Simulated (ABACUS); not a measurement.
# Single-point calculation, with input and output: Nb2N (part 1 of 2)

System: Nb2N (3 atoms in the cell).
Method: Kohn-Sham DFT of a periodic cell, PBE, PseudoDojo NC SR 0.4.1 PBE standard, no spin polarisation (ABACUS 3.10.1).

The structure derives from a Materials Project entry.

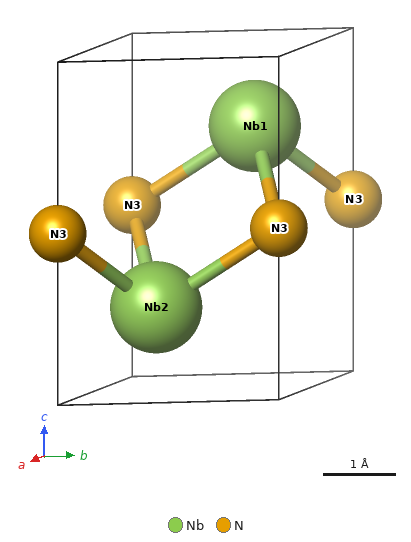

Figure 1. The structure as given in the input (ball-and-stick view of the cell of the calculation, seen slightly off an axis; atoms are numbered from 1 in the order of the input). Near neighbours in the crystal (not all of them lie inside the picture): Nb has 3 N at 2.18 Å; N has 6 Nb at 2.18 Å.

**Results in brief**

| quantity | value |
| --- | --- |
| outcome | converged |
| space group (tolerance 0.01 Å) | P-3m1 (164) |
| electrons treated | 31 |
| free energy | −3674.5216 eV |
| Fermi energy | 18.060 eV |
| gap on the k-point mesh | none (metallic) |
| pressure | −3.10 GPa |
| largest force (length of the vector) | 0.207 eV/Å |
| hardware | 4 threads of Intel Xeon @ 2.90GHz (Ice Lake), 16 GiB of memory available, shared host |
| wall time | 23 s (CPU time 91 s) |
| peak memory | 0.44 GiB |

**Remarks**

The cell holds an odd number of electrons but the run has no spin polarisation.

**Input**
```
INPUT_PARAMETERS
suffix              Nb2N
calculation         scf
basis_type          pw
pseudo_dir          ./
symmetry            1
dft_functional      pbe
ecutwfc             84
pseudo_rcut         10
nspin               1
nbands              20
ks_solver           dav
smearing_method     fd
smearing_sigma      0.00367493
scf_thr             1e-08
scf_nmax            100
mixing_type         broyden
mixing_beta         0.7
cal_force           1
cal_stress          1
kpar                4
```

**File STRU**
```
ATOMIC_SPECIES
Nb 92.9064 Nb.upf
N 14.0070 N.upf

LATTICE_CONSTANT
1.8897261246

LATTICE_VECTORS
3.1574200603 0.0000000000 0.0000000000
-1.5787100301 2.7344059826 0.0000000000
0.0000000000 0.0000000000 4.8566930000

ATOMIC_POSITIONS
Direct

Nb
0.0
2
0.3333333333 0.6666666667 0.7475800000 1 1 1
0.6666666667 0.3333333333 0.2524200000 1 1 1

N
0.0
1
0.0000000000 0.0000000000 0.5000000000 1 1 1
```

**File KPT**
```
K_POINTS
0
Gamma
10 10 6 0 0 0
```

Launch command:
```bash
OMP_NUM_THREADS=1 mpirun -np 4 abacus > log
```

**Log**
```
ABACUS v3.10.1

               Atomic-orbital Based Ab-initio Computation at UStc

 ------------------------------------------------------------------------------------

 READING GENERAL INFORMATION
                           global_out_dir = OUT.Nb2N/
                           global_in_card = INPUT
                               pseudo_dir = ./
                              orbital_dir =
                                    DSIZE = 4
                                    GSIZE = 1

 READING UNITCELL INFORMATION
                                    ntype = 2
                  lattice constant (Bohr) = 1.88973
              lattice constant (Angstrom) = 1

 READING ATOM TYPE 1
                               atom label = Nb
                      L=0, number of zeta = 1
                      L=1, number of zeta = 1
                      L=2, number of zeta = 1
             number of atom for this type = 2

 READING ATOM TYPE 2
                               atom label = N
                      L=0, number of zeta = 1
                      L=1, number of zeta = 1
                      L=2, number of zeta = 1
             number of atom for this type = 1

                        TOTAL ATOM NUMBER = 3
DIRECT COORDINATES
    atom                   x                   y                   z     mag                  vx                  vy                  vz
taud_Nb1            0.3333333333        0.6666666667        0.7475800000  0.0000        0.0000000000        0.0000000000        0.0000000000
taud_Nb2            0.6666666667        0.3333333333        0.2524200000  0.0000        0.0000000000        0.0000000000        0.0000000000
taud_N1            0.0000000000        0.0000000000        0.5000000000  0.0000        0.0000000000        0.0000000000        0.0000000000

                          Volume (Bohr^3) = 282.965
                             Volume (A^3) = 41.931

 Lattice vectors: (Cartesian coordinate: in unit of a_0)
             +3.15742                  +0                  +0
             -1.57871            +2.73441                  +0
                   +0                  +0            +4.85669
 Reciprocal vectors: (Cartesian coordinate: in unit of 2 pi/a_0)
            +0.316714           +0.182855                  -0
                   -0            +0.36571                  -0
                   +0                  -0           +0.205901
 The esolver type has been set to : ksdft_pw

                PAO radial cut off (Bohr) = 10

 Read in pseudopotential file is Nb.upf
                     pseudopotential type = NC
          exchange-correlation functional = PBE
                 nonlocal core correction = 1
                        valence electrons = 13
                                     lmax = 2
                           number of zeta = 4
                     number of projectors = 6
                           L of projector = 0
                           L of projector = 0
                           L of projector = 1
                           L of projector = 1
                           L of projector = 2
                           L of projector = 2
                PAO radial cut off (Bohr) = 10

 Read in pseudopotential file is N.upf
                     pseudopotential type = NC
          exchange-correlation functional = PBE
                 nonlocal core correction = 1
                        valence electrons = 5
                                     lmax = 1
                           number of zeta = 2
                     number of projectors = 4
                           L of projector = 0
                           L of projector = 0
                           L of projector = 1
                           L of projector = 1
     initial pseudo atomic orbital number = 24

 SETUP THE ELECTRONS NUMBER
            electron number of element Nb = 13
      total electron number of element Nb = 26
             electron number of element N = 5
       total electron number of element N = 5
            AUTOSET number of electrons:  = 31
                           occupied bands = 16
                                   NBANDS = 20
                                   NLOCAL = 27

%%%%%%%%%%%%%%%%%%%%%%%%%%%%%%%%%%%%%%%%%%%%%%%%%%%%%%%%%%%%%%%%%%%%%%%%%%%%%%%%%%%%%%%%%%%%%%%%%%%%%%%%%%
 Warning: the number of valence electrons in pseudopotential > 5 for Nb: [Kr] 4d4 5s1
 Pseudopotentials with additional electrons can yield (more) accurate outcomes, but may be less efficient.
 If you're confident that your chosen pseudopotential is appropriate, you can safely ignore this warning.
%%%%%%%%%%%%%%%%%%%%%%%%%%%%%%%%%%%%%%%%%%%%%%%%%%%%%%%%%%%%%%%%%%%%%%%%%%%%%%%%%%%%%%%%%%%%%%%%%%%%%%%%%%

 SETUP THE PLANE WAVE BASIS
 energy cutoff for charge/potential (unit:Ry) = 336
            fft grid for charge/potential = [ 36, 36, 54 ]
                        fft grid division = [ 1, 1, 1 ]
        big fft grid for charge/potential = [ 36, 36, 54 ]
                                     nbxx = 69984
                                     nrxx = 69984

 SETUP PLANE WAVES FOR CHARGE/POTENTIAL
                    number of plane waves = 29399
                         number of sticks = 823

 PARALLEL PW FOR CHARGE/POTENTIAL
     PROC   COLUMNS(POT)             PW
        1            823          29399
 --------------- sum -------------------
        1            823          29399
                            number of |g| = 1417
                                  max |g| = 30.3498
                                  min |g| = 0

----------- Double Check Mixing Parameters Begin ------------
mixing_type: broyden
mixing_beta: 0.7
mixing_gg0: 1
mixing_gg0_min: 0.1
mixing_ndim: 8
----------- Double Check Mixing Parameters End ------------

 LATTICE VECTORS: (CARTESIAN COORDINATE: IN UNIT OF A0)
             +3.15742                  +0                  +0
             -1.57871            +2.73441                  +0
                   +0                  +0            +4.85669
                       right hand lattice = 1
                                   NORM_A = 3.15742
                                   NORM_B = 3.15742
                                   NORM_C = 4.85669
                           ALPHA (DEGREE) = 90
                           BETA  (DEGREE) = 90
                           GAMMA (DEGREE) = 120

 The lattice vectors have been changed (STRU_SIMPLE.cif)

(for optimal symmetric configuration:)
                             BRAVAIS TYPE = 4
                     BRAVAIS LATTICE NAME = 04. Hexagonal cell
                                    ibrav = 4
                                    IBRAV = 4
                                  BRAVAIS = HEXAGONAL CELL
                       LATTICE CONSTANT A = 3.15742
                                C/A RATIO = 1.53818
Original cell was already a primitive cell.
                        ROTATION MATRICES = 24
              PURE POINT GROUP OPERATIONS = 12
                   SPACE GROUP OPERATIONS = 12
                                       C2 = 3
                                       C3 = 2
                                       C4 = 0
                                       C6 = 0
                                       S1 = 3
                                       S3 = 0
                                       S4 = 0
                                       S6 = 2
                              POINT GROUP = D_3d
                                       C2 = 3
                                       C3 = 2
                                       C4 = 0
                                       C6 = 0
                                       S1 = 3
                                       S3 = 0
                                       S4 = 0
                                       S6 = 2
               POINT GROUP IN SPACE GROUP = D_3d

 SETUP K-POINTS
                                    nspin = 1
                   Input type of k points = Monkhorst-Pack(Gamma)
                                   nkstot = 600
                       right hand lattice = 1
(for reciprocal lattice: )
                             BRAVAIS TYPE = 4
                     BRAVAIS LATTICE NAME = 04. Hexagonal cell
                                    ibrav = 4
                       right hand lattice = 1
(for k-lattice: )
                             BRAVAIS TYPE = 4
                     BRAVAIS LATTICE NAME = 04. Hexagonal cell
                                    ibrav = 4
                       right hand lattice = 1
                        ROTATION MATRICES = 24
                               nkstot_ibz = 72
K-POINTS REDUCTION ACCORDING TO SYMMETRY
     IBZ    DIRECT_X    DIRECT_Y    DIRECT_Z  WEIGHT  ibz2bz
       1  0.00000000  0.00000000  0.00000000  0.0017       0
       2 -0.10000000  0.10000000  0.00000000  0.0100       1
       3 -0.20000000  0.20000000  0.00000000  0.0100       2
       4 -0.30000000  0.30000000  0.00000000  0.0100       3
       5 -0.40000000  0.40000000  0.00000000  0.0100       4
       6  0.50000000  0.50000000  0.00000000  0.0050       5
       7 -0.10000000  0.20000000  0.00000000  0.0100      11
       8 -0.20000000  0.30000000  0.00000000  0.0200      12
       9 -0.30000000  0.40000000  0.00000000  0.0200      13
      10  0.50000000  0.40000000  0.00000000  0.0200      14
      11 -0.20000000  0.40000000  0.00000000  0.0100      22
      12  0.50000000  0.30000000  0.00000000  0.0200      23
      13  0.40000000  0.40000000  0.00000000  0.0100      24
      14  0.40000000  0.30000000  0.00000000  0.0100      33
      15  0.00000000  0.00000000  0.16666667  0.0033     100
      16 -0.10000000  0.10000000  0.16666667  0.0100     101
      17 -0.20000000  0.20000000  0.16666667  0.0100     102
      18 -0.30000000  0.30000000  0.16666667  0.0100     103
      19 -0.40000000  0.40000000  0.16666667  0.0100     104
      20  0.50000000  0.50000000  0.16666667  0.0100     105
      21  0.40000000 -0.40000000  0.16666667  0.0100     106
      22  0.30000000 -0.30000000  0.16666667  0.0100     107
      23  0.20000000 -0.20000000  0.16666667  0.0100     108
      24  0.10000000 -0.10000000  0.16666667  0.0100     109
      25 -0.10000000  0.20000000  0.16666667  0.0200     111
      26 -0.20000000  0.30000000  0.16666667  0.0200     112
      27 -0.30000000  0.40000000  0.16666667  0.0200     113
      28  0.50000000  0.40000000  0.16666667  0.0200     114
      29  0.40000000  0.50000000  0.16666667  0.0200     115
      30  0.40000000 -0.30000000  0.16666667  0.0200     116
[... 42 further k points ...]

                               nkstot now = 72
[... K-POINTS DIRECT COORDINATES: 72 rows ...]

           k-point number in this process = 18
       minimum distributed K point number = 18
[... stars of the k points ...]

[... K-POINTS CARTESIAN COORDINATES: 18 rows ...]

[... K-POINTS DIRECT COORDINATES: 18 rows ...]

 SETUP PLANE WAVES FOR WAVE FUNCTIONS
     energy cutoff for wavefunc (unit:Ry) = 84
              fft grid for wave functions = [ 36, 36, 54 ]
                    number of plane waves = 5093
                         number of sticks = 253

 PARALLEL PW FOR WAVE FUNCTIONS
     PROC   COLUMNS(POT)             PW
        1            253           5093
 --------------- sum -------------------
        1            253           5093

 SETUP NONLOCAL PSEUDOPOTENTIALS IN PLANE WAVE BASIS
 Nb non-local projectors:
 projector 1 L=0
 projector 2 L=0
 projector 3 L=1
 projector 4 L=1
 projector 5 L=2
 projector 6 L=2
 N non-local projectors:
 projector 1 L=0
 projector 2 L=0
 projector 3 L=1
 projector 4 L=1
      TOTAL NUMBER OF NONLOCAL PROJECTORS = 44

 Init Non-Local PseudoPotential table :
 Init Non-Local-Pseudopotential done.

                                     npwx = 3695

 Make real space PAO into reciprocal space.
       max mesh points in Pseudopotential = 1001
     dq(describe PAO in reciprocal space) = 0.01
                                    max q = 1104

 number of pseudo atomic orbitals for Nb is 4
WARNING: norm of atomic wavefunction # 3 of atomic type Nb is 0.999884, renormalized
WARNING: norm of atomic wavefunction # 4 of atomic type Nb is 0.999302, renormalized

 number of pseudo atomic orbitals for N is 2
WARNING: norm of atomic wavefunction # 2 of atomic type N is 0.999999, renormalized

 -------------------------------------------
 SELF-CONSISTENT
 -------------------------------------------
                                 init_chg = atomic

 PW ALGORITHM --------------- ION=   1  ELEC=   1--------------------------------

 Density error is 1.04552511368
                          Error Threshold = 0.01
----------------------------------------------------------
     Energy           Rydberg                 eV
----------------------------------------------------------
 E_KohnSham     -269.6003403930      -3668.1008120845
 E_Harris       -272.7889492393      -3711.4840610875
 E_Fermi        1.3873551345         18.8759349793
```
